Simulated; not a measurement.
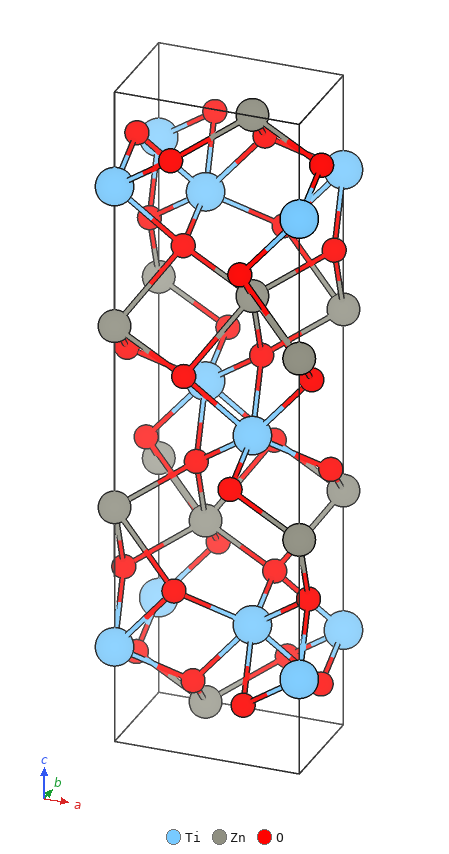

Ball-and-stick drawing of the structure, looking slightly off an axis. Lines trace the edges of the conventional unit cell.

The cell is given by a = 5.061 Å, b = 5.061 Å, c = 13.834 Å, α = 90.00°, β = 90.00°, γ = 120.00°.

The composition is TiZnO₃.

Q: Which Bravais lattice does it have?

A: Rhombohedral (trigonal R) lattice; the crystal system is trigonal.

Q: Which atoms are bonded to Zn?

A: Each Zn has six O at about 2.0 to 2.2 Å. Not all metal-metal contacts are counted.

Q: What are the neighbours of Ti?

A: Each Ti has six O in a distorted octahedral arrangement at about 1.9 to 2.1 Å. Not all metal-metal contacts are counted.

Q: Describe the bonded network.

A: The bonds build a three-dimensional framework.

The initial geometry was a structure listed in the Materials Project. The geometry comes from a coarse first relaxation with DFT PBEsol, scalar-relativistic, plane waves, PAW.

Time and hardware: the PBEsol cell relaxation behind this (10 atoms in its input) took 79 s of wall time on one thread of Arm Neoverse V1, with a peak memory of 0.47 GiB. The host was shared, so the time is rough. The program was a development build.
